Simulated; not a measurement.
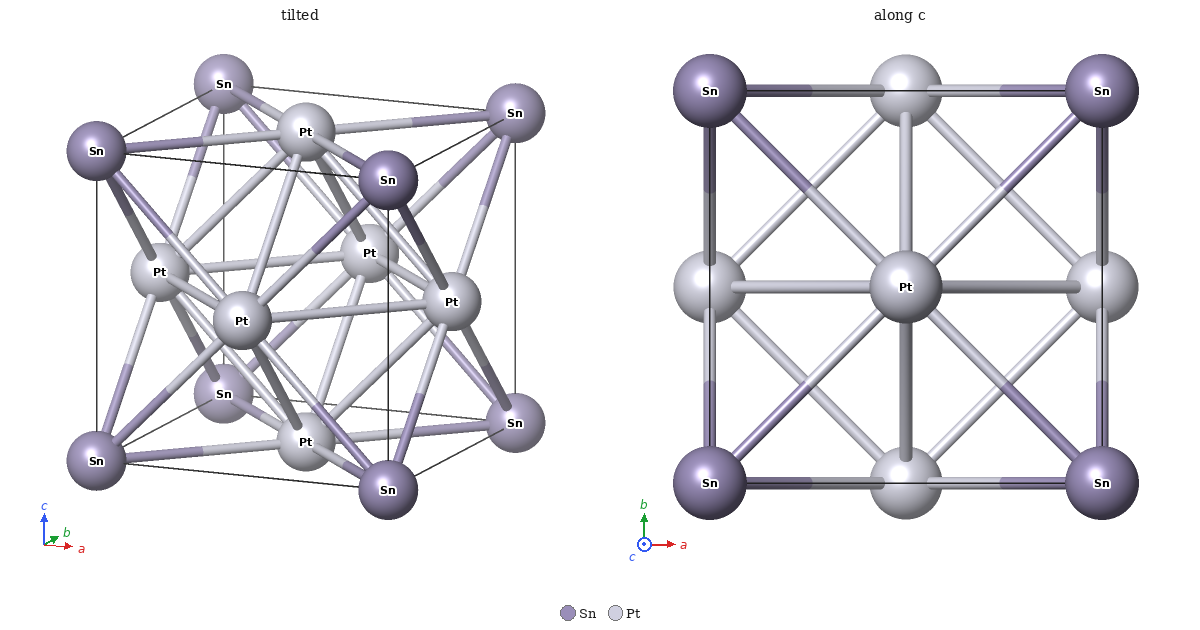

The image is a ball-and-stick drawing of a crystal, viewed slightly off an axis and along the c axis. Atoms at the boundary of the conventional unit cell (the box) are drawn once for each face, edge or corner they touch. Cell: a = 4.06 Å, b = 4.06 Å, c = 4.06 Å, α = 90.00°, β = 90.00°, γ = 90.00°.

Starting structure: a structure as deposited in the Crystallography Open Database. Earlier steps of the study may have refined or changed the cell and positions. An electronic-structure calculation with the program was run on it.

Notes on the structure:

Formula: SnPt3. Space group: Pm-3m (No. 221). Lattice: primitive cubic. The prototype is Cu₃Au (L1₂) type. Counting shared atoms by their share gives 1 Sn, 3 Pt, or 4 atoms. Sn bonds to twelve Pt in a cuboctahedral arrangement at about 2.9 Å. Each Pt atom is coordinated by eight Pt and four Sn in a cuboctahedral arrangement (about 2.9 Å to Pt, 2.9 Å to Sn). The bonds build a three-dimensional framework.

Calculation details: DFT PBE, scalar-relativistic, plane waves, PAW; E_cut = 420 eV, a 10×10×10 grid in reciprocal space, Gaussian smearing of 0.1 eV, no spin polarisation.

Is the electronic structure metallic or gapped?

No gap: in this calculation bands cross the Fermi level.

What charge does Bader's analysis assign to each element?

Sn +1.17 e; Pt -0.39 e.

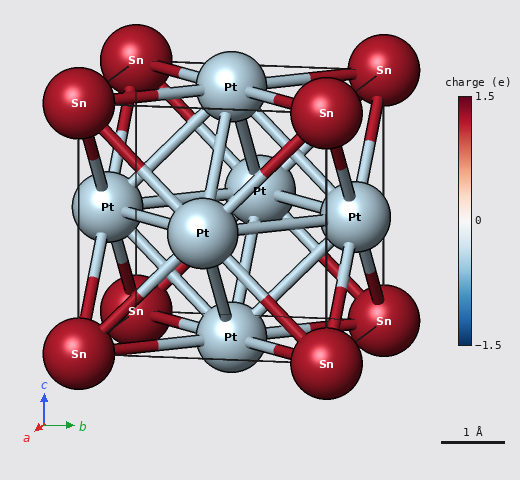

The atoms coloured by those charges. The run's cell of 4 atoms is drawn.

Can this geometry be taken as optimised?

Yes. All forces vanish to within 0.01 eV/Å. The pressure is 0.0 GPa, close to zero.

Cost: a run of the PBE single point behind this (4 atoms in its input) took 27 s (wall time) on one thread of Intel Xeon 6975P-C (Granite Rapids), with a peak memory of 0.5 GiB. Command: `dft run input.yaml --threads 1 --pin off --max-ram 2560MiB --backend cpu --events-out ev --progress --plain --runs-dir out`. The host was shared with other jobs. The program was a development build.
